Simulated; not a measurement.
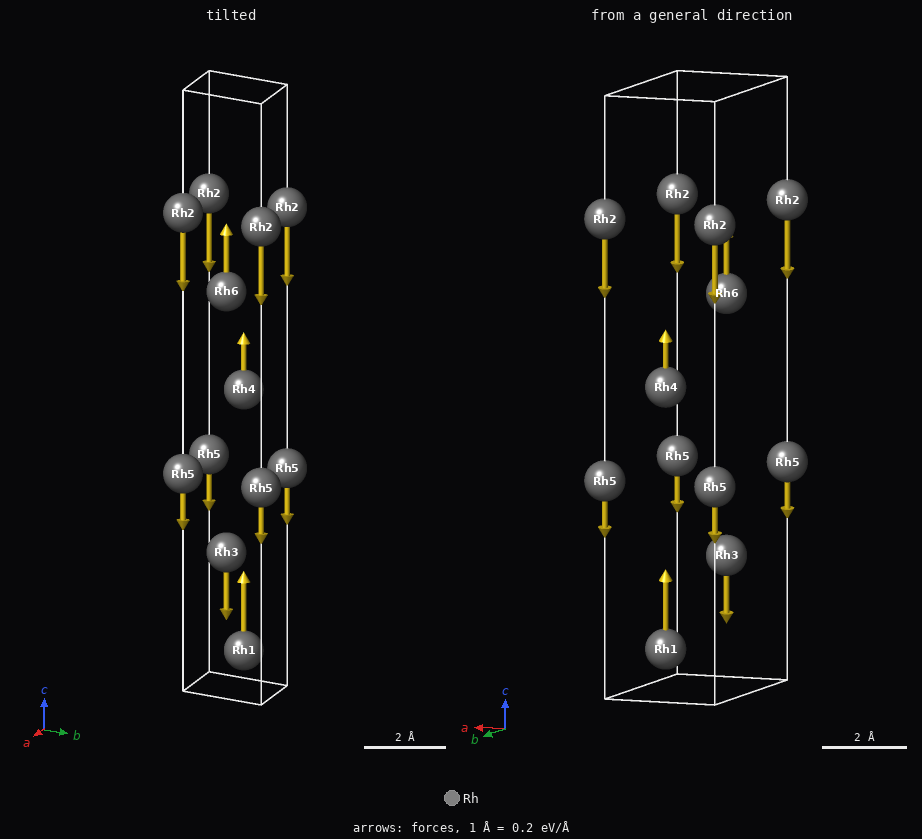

The crystal in a spheres-only representation, seen slightly off an axis and from a general direction. The lines enclose the simulation cell; boundary atoms appear with their images. The arrows are the computed forces on the atoms.

System: Rh. Run with DFT PBEsol, scalar-relativistic, plane waves, PAW and these settings: E_cut = 420 eV, a 20×20×4 grid in reciprocal space, Gaussian smearing of 0.15 eV, no spin polarisation.

Question: Could this be the end point of a relaxation?

Answer: No. The atoms still feel forces of up to about 0.31 eV/Å, far above a usual threshold of 0.01 to 0.03 eV/Å.

Question: Which atom carries the strongest force?

Answer: Rh1 and Rh2, about 0.31 eV/Å.

The cell started as a structure as deposited in the Crystallography Open Database. The crystal was then opened or pressed together across a cut. It was run through an electronic-structure code as a DFT input.

Timing: the PBEsol single point behind this (6 atoms in its input) needed 34 s of wall time on 2 threads of Arm Neoverse V2, with a peak memory of 0.81 GiB. The host was shared with other jobs. The program was a development build.
